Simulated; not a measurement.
# Searching the electronic states of NbSnS2

Is NbSnS2 magnetic at this level, in which order, and do all starts find it? Single-point runs from several starts follow. We look at NbSnS2: its deposited structure (space group P6_3/mmc), with 8 atoms per cell. Source: COD entry 1524323.

Program: an electronic-structure code. Level of theory: DFT PBE, PAW, plane waves, scalar-relativistic. These are calculated values, not measurements.

## 1. The structure to begin with

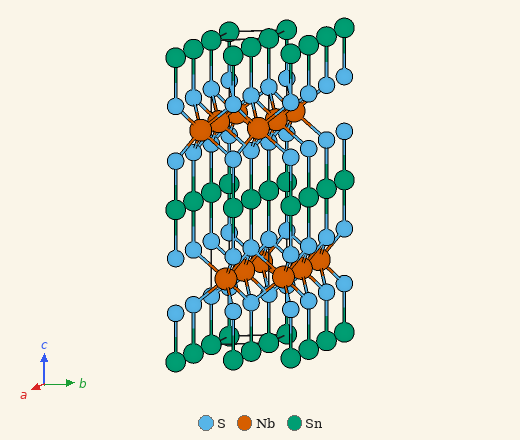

Start, viewed slightly off an axis; sulfur blue, niobium orange, tin teal. 3×2×1 cells are drawn. Atoms on the faces are drawn again on the opposite ones.

Coordinates:

```cif
data_structure
_symmetry_space_group_name_H-M 'P 1'
_symmetry_Int_Tables_number 1
_cell_length_a 3.3240
_cell_length_b 3.3240
_cell_length_c 17.3700
_cell_angle_alpha 90.000
_cell_angle_beta 90.000
_cell_angle_gamma 120.000
_cell_volume 166.21
loop_
_atom_site_label
_atom_site_type_symbol
_atom_site_fract_x
_atom_site_fract_y
_atom_site_fract_z
_atom_site_occupancy
S1 S 0.00000 0.00000 0.16000 1
S2 S 0.00000 0.00000 0.66000 1
S3 S 0.00000 0.00000 0.34000 1
S4 S 0.00000 0.00000 0.84000 1
Nb1 Nb 0.33333 0.66667 0.25000 1
Nb2 Nb 0.66667 0.33333 0.75000 1
Sn1 Sn 0.00000 0.00000 0.00000 1
Sn2 Sn 0.00000 0.00000 0.50000 1
```

Labels such as Sn8 number the atoms in the order of the input file.

Planned first: parallel moments, plain SCF; opposed moments +-, plain SCF; no spin polarisation; spin on, no moments given (the program may seed its own), plain SCF. Further starts follow from what these give.

“Plain SCF” means no search for lower states. 

The total moment includes the space between the atomic spheres.

## 2. Parallel moments, plain SCF

Contents of input.yaml:

```yaml
crystal:
  lattice:
    - [3.32400067, 0.0, 0.0]
    - [-1.66200034, 2.87866903, 0.0]
    - [0.0, 0.0, 17.37]
  atoms:
    - { symbol: S, position: [0.0, 0.0, 0.16] }
    - { symbol: S, position: [0.0, 0.0, 0.66] }
    - { symbol: S, position: [0.0, 0.0, 0.34] }
    - { symbol: S, position: [0.0, 0.0, 0.84] }
    - { symbol: Nb, position: [0.33333333, 0.66666667, 0.25], spin: 1.0 }
    - { symbol: Nb, position: [0.66666667, 0.33333333, 0.75], spin: 1.0 }
    - { symbol: Sn, position: [0.0, 0.0, 0.0] }
    - { symbol: Sn, position: [0.0, 0.0, 0.5] }
magnetization:
  spin_polarized: true
hamiltonian:
  xc: pbe
  pseudopotentials: { kind: paw }
basis:
  ecutwfc: 420
kpoints:
  mp_grid: { grid: [6, 6, 1] }
scf:
  occupations: { method: fermi_dirac, width: 0.03 }
  lower_state_search: "off"
output:
  forces: true
  stress: true
```

Log, shortened:

```text
[...]
Pseudopotentials: kind: paw
Pseudopotential: S, paw, valence charge 6, recommended cutoff 420 eV (normal), S.paw
Pseudopotential: Nb, paw, valence charge 13, recommended cutoff 420 eV (normal), Nb.paw
Pseudopotential: Sn, paw, valence charge 14, recommended cutoff 420 eV (normal), Sn.paw
Functional definition: PBE
[...]
Crystal: 8 atoms, lattice volume = 166.208 Å³
Basis set: ecut = 420 eV, 3323 PW (Γ), exchange–correlation on 48×48×240 points (8 copies of the dense FFT grid, shifted against one another)
Bands: 48, of which v1, the nominal top of the filled ones, is band 39 counted from 1 (38 counted from 0)
Symmetry: 24 space group operations
Space group: P63/mmc (ITA 194), of the structure as read, at distance tolerance 5.5e-5 Å
Magnetic group: BNS 194.263 (UNI 1493), of the structure as read, at distance tolerance 5.5e-5 Å
k-points: 7 of 36
[...]
Starting moments: Σ|m| = 2 μB on 2 of 8 sites
[...]
SCF iter   1: F=—  HF=-24772.957509 eV  |F-HF|=—  |Δ(HF+E_count)|=         —  Δρ=3.63e-2 (↑2.31e-2 ↓3.63e-2)  dr2=3.29e1  dr2_m=5.43e-1  M=0.353 μB ∫|m|=0.671 μB  β_m=0.30  ethr=3.10e-3  ⟨swp⟩=7.8  Hψ=2676  notcnv=0
[...]
spin=Collinear: Resta preconditioning applied to the charge; magnetization (m = ρ↑ − ρ↓) channel mixes plain (no charge-response kernel on spin).
[...]
spin-set hold released at iteration 7 (site moments contracting): the magnetisation degrees of freedom join the quasi-Newton model from the next iteration; the mixer history was flushed
[...]
SCF iter  17: F=-24768.464668 eV  HF=-24768.464668 eV  |F-HF|=0.00e0  |Δ(HF+E_count)|=  5.60e-10  Δρ=9.41e-8 (↑6.92e-8 ↓9.41e-8)  dr2=3.09e-11  dr2_m=8.60e-12  M=0.000 μB ∫|m|=0.000 μB  ethr=1.00e-12  ⟨swp⟩=1.0  Hψ=1759  notcnv=0
WARN: the starting moments were not kept: the SCF closed with an absolute magnetisation of 1.6e-5 μB, where they sum to 2 μB in size (2 sites). That is at most 0.1 of that sum. Measured as dr2_m measures the in/out step, that magnetisation stands 8.9e-12 eV from none, at or under the [...]
SCF converged after 17 iterations
Magnetization: 0.0000 μB (39.0000 up, 39.0000 down)
Absolute magnetization: 0.0000 μB (∫|ρ↑−ρ↓|, with the PAW one-centre terms)
Spin contamination: 0.0000 ħ² per cell (⟨S²⟩ above its minimum at these occupations)
[...]
Free energy (F): -24768.464668 eV
[...]
E sigma→0 (E₀):  -24768.456390 eV
Entropy (-TS):   -0.016556 eV (-2.069 meV/atom)
Fermi energy:    10.633021 eV
[...]
--- Forces (eV/Å), atoms counted from 1 ---
  atom   1  S     -0.00000000     0.00000000     0.12098500
  atom   2  S      0.00000000    -0.00000000     0.12098500
  atom   3  S      0.00000000     0.00000000    -0.12098500
  atom   4  S      0.00000000    -0.00000000    -0.12098500
  atom   5  Nb    -0.00000000    -0.00000000     0.00000000
  atom   6  Nb    -0.00000000     0.00000000    -0.00000000
  atom   7  Sn    -0.00000000    -0.00000000    -0.00000000
  atom   8  Sn    -0.00000000     0.00000000     0.00000000
[...]
--- Stress (GPa, compression-positive) ---
        1.474153       0.000000      -0.000000
        0.000000       1.474153       0.000000
       -0.000000       0.000000       2.465523
  P = ⅓ Tr σ = 1.8046 GPa (18.046 kbar)
```

It took 4.5 s on 2 threads of an x86-64 CPU, shared host; peak memory 0.57 GiB.

End: non-magnetic, no gap on the k-mesh.

## 3. Opposed moments +-, plain SCF

Changes to input.yaml since step 2:

```diff
@@ -11,3 +11,3 @@
     - { symbol: Nb, position: [0.33333333, 0.66666667, 0.25], spin: 1.0 }
-    - { symbol: Nb, position: [0.66666667, 0.33333333, 0.75], spin: 1.0 }
+    - { symbol: Nb, position: [0.66666667, 0.33333333, 0.75], spin: -1.0 }
     - { symbol: Sn, position: [0.0, 0.0, 0.0] }
```

Log, shortened:

```text
[... 13 lines as in an earlier run ...]
Symmetry: 12 space group operations
Space group: P-6m2 (ITA 187), of the structure as read, at distance tolerance 5.5e-5 Å
Magnetic group: BNS 194.267 (UNI 1497), of the structure as read, at distance tolerance 5.5e-5 Å
k-points: 7 of 36 (time reversal used)
[... 8 lines as in an earlier run ...]
Starting moments: Σ|m| = 2 μB on 2 of 8 sites
Starting magnetic order: antiferromagnet; an inversion exchanges its spin sublattices: spin-degenerate at every k-point
[... 2 lines as in an earlier run ...]
SCF iter   1: F=—  HF=-24772.946990 eV  |F-HF|=—  |Δ(HF+E_count)|=         —  Δρ=3.06e-2 (↑3.06e-2 ↓3.06e-2)  dr2=3.30e1  dr2_m=5.59e-1  M=0.000 μB ∫|m|=0.624 μB  β_m=0.30  ethr=3.10e-3  ⟨swp⟩=7.4  Hψ=2663  notcnv=0
[...]
spin=Collinear: Kerker preconditioning applied to the charge; magnetization (m = ρ↑ − ρ↓) channel mixes plain (no charge-response kernel on spin).
[...]
spin-set hold released at iteration 8 (site moments contracting): the magnetisation degrees of freedom join the quasi-Newton model from the next iteration; the mixer history was flushed
[...]
SCF iter  16: F=-24768.464668 eV  HF=-24768.464668 eV  |F-HF|=1.16e-9  |Δ(HF+E_count)|=   1.72e-9  Δρ=2.48e-7 (↑2.40e-7 ↓2.48e-7)  dr2=1.64e-9  dr2_m=1.95e-11  M=0.000 μB ∫|m|=0.000 μB  ethr=2.65e-11  ⟨swp⟩=1.4  Hψ=1769  notcnv=0
WARN: the starting moments were not kept: the SCF closed with an absolute magnetisation of 1.0e-5 μB, where they sum to 2 μB in size (2 sites). That is at most 0.1 of that sum. Measured as dr2_m measures the in/out step, that magnetisation stands 5.5e-12 eV from none, at or under the [...]
SCF converged after 16 iterations
Magnetization: 0.0000 μB (39.0000 up, 39.0000 down)
Absolute magnetization: 0.0000 μB (∫|ρ↑−ρ↓|, with the PAW one-centre terms)
Spin contamination: 0.0000 ħ² per cell (⟨S²⟩ above its minimum at these occupations)
[...]
Free energy (F): -24768.464668 eV
[...]
E sigma→0 (E₀):  -24768.456390 eV
Entropy (-TS):   -0.016557 eV (-2.070 meV/atom)
Fermi energy:    10.633022 eV
[... 30 lines left out: energy terms, forces, stress ...]
```

Wall time 5.7 s (2 threads of an x86-64 CPU, shared host); peak memory 0.53 GiB.

The run ends in the same state as step 2 (non-magnetic); it took 16 iterations.

## 4. No spin polarisation

Changes to input.yaml since step 3:

```diff
@@ -10,8 +10,6 @@
     - { symbol: S, position: [0.0, 0.0, 0.84] }
-    - { symbol: Nb, position: [0.33333333, 0.66666667, 0.25], spin: 1.0 }
-    - { symbol: Nb, position: [0.66666667, 0.33333333, 0.75], spin: -1.0 }
+    - { symbol: Nb, position: [0.33333333, 0.66666667, 0.25] }
+    - { symbol: Nb, position: [0.66666667, 0.33333333, 0.75] }
     - { symbol: Sn, position: [0.0, 0.0, 0.0] }
     - { symbol: Sn, position: [0.0, 0.0, 0.5] }
-magnetization:
-  spin_polarized: true
 hamiltonian:
```

Log, shortened:

```text
[... 12 lines as in an earlier run ...]
Bands: 47, of which v1, the nominal top of the filled ones, is band 39 counted from 1 (38 counted from 0)
[... 10 lines as in an earlier run ...]
[...]
[... 2 lines as in an earlier run ...]
SCF iter   1: F=—  HF=-24768.457906 eV  |F-HF|=—  |Δ(HF+E_count)|=         —  Δρ=3.53e-3  dr2=3.54e-2  ethr=1.77e-3  ⟨swp⟩=6.1  Hψ=1250  notcnv=0  defer=1
[...]
SCF iter   7: F=-24768.464668 eV  HF=-24768.464668 eV  |F-HF|=8.94e-9  |Δ(HF+E_count)|=   1.85e-7  Δρ=2.65e-6  dr2=1.45e-8  ethr=1.28e-10  ⟨swp⟩=4.0  Hψ=1049  notcnv=0
[...]
SCF converged after 7 iterations
Free energy (F): -24768.464668 eV
[...]
E sigma→0 (E₀):  -24768.456391 eV
Entropy (-TS):   -0.016555 eV (-2.069 meV/atom)
Fermi energy:    10.633047 eV
[... 30 lines left out: energy terms, forces, stress ...]
```

Wall time 1.4 s (2 threads of an x86-64 CPU, shared host); peak memory 0.52 GiB.

The run ends in the same state as step 2 (non-magnetic); it took 7 iterations.

## 5. Spin on, no moments given (the program may seed its own), plain SCF

Changes to input.yaml since step 4:

```diff
@@ -27 +27,3 @@
   stress: true
+magnetization:
+  spin_polarized: true
```

Log, shortened:

```text
band count auto-derived: 50 (N_el = 78.0; filled up to band 39; 47 by the electrons, moments and atoms)
[... 12 lines as in an earlier run ...]
Bands: 50, of which v1, the nominal top of the filled ones, is band 39 counted from 1 (38 counted from 0)
[... 10 lines as in an earlier run ...]
[...]
[... 2 lines as in an earlier run ...]
SCF iter   1: F=—  HF=-24770.179034 eV  |F-HF|=—  |Δ(HF+E_count)|=         —  Δρ=1.86e-2 (↑1.86e-2 ↓1.86e-2)  dr2=9.61e0  dr2_m=0.00e0  M=0.000 μB ∫|m|=0.000 μB  β_m=0.30  ethr=3.10e-3  ⟨swp⟩=6.6  Hψ=1369  notcnv=0
[...]
[... 1 line as in an earlier run ...]
[...]
[... 1 line as in an earlier run ...]
[...]
SCF iter  13: F=-24768.464668 eV  HF=-24768.464668 eV  |F-HF|=2.40e-9  |Δ(HF+E_count)|=   1.19e-8  Δρ=1.01e-6 (↑1.01e-6 ↓1.01e-6)  dr2=9.11e-9  dr2_m=0.00e0  M=0.000 μB ∫|m|=0.000 μB  ethr=1.28e-10  ⟨swp⟩=4.0  Hψ=1067  notcnv=0
[...]
this state was not tested for a lower state beside it, because too few of the mixer's solves of this state at the end of the SCF gave a reading for the test (the SCF was short, the solves that were read can be of a state that the SCF has left, the mixer's history had been emptied shortly [...]
SCF converged after 13 iterations
Magnetization: 0.0000 μB (39.0000 up, 39.0000 down)
Absolute magnetization: 0.0000 μB (∫|ρ↑−ρ↓|)
Spin contamination: 0.0000 ħ² per cell (⟨S²⟩ above its minimum at these occupations)
Per-site moments (μB) at R_I (Å): [(0.0, 1.0210437765036815), (0.0, 1.0210437765036808), (0.0, 1.0210437765036815), (0.0, 1.0210437765036815), (0.0, 1.0210437765036815), (0.0, 1.0210437765036808), (0.0, 1.1464200000000002), (0.0, 1.14642)]
Free energy (F): -24768.464668 eV
[...]
E sigma→0 (E₀):  -24768.456390 eV
Entropy (-TS):   -0.016557 eV (-2.070 meV/atom)
Fermi energy:    10.633000 eV
[... 30 lines left out: energy terms, forces, stress ...]
```

Run time: 2.8 s. Hardware: 2 threads of an x86-64 CPU, shared host; peak memory 0.56 GiB.

This is the state of step 2 again (non-magnetic), after 13 iterations.

(Part 1 of 2 ends here.)
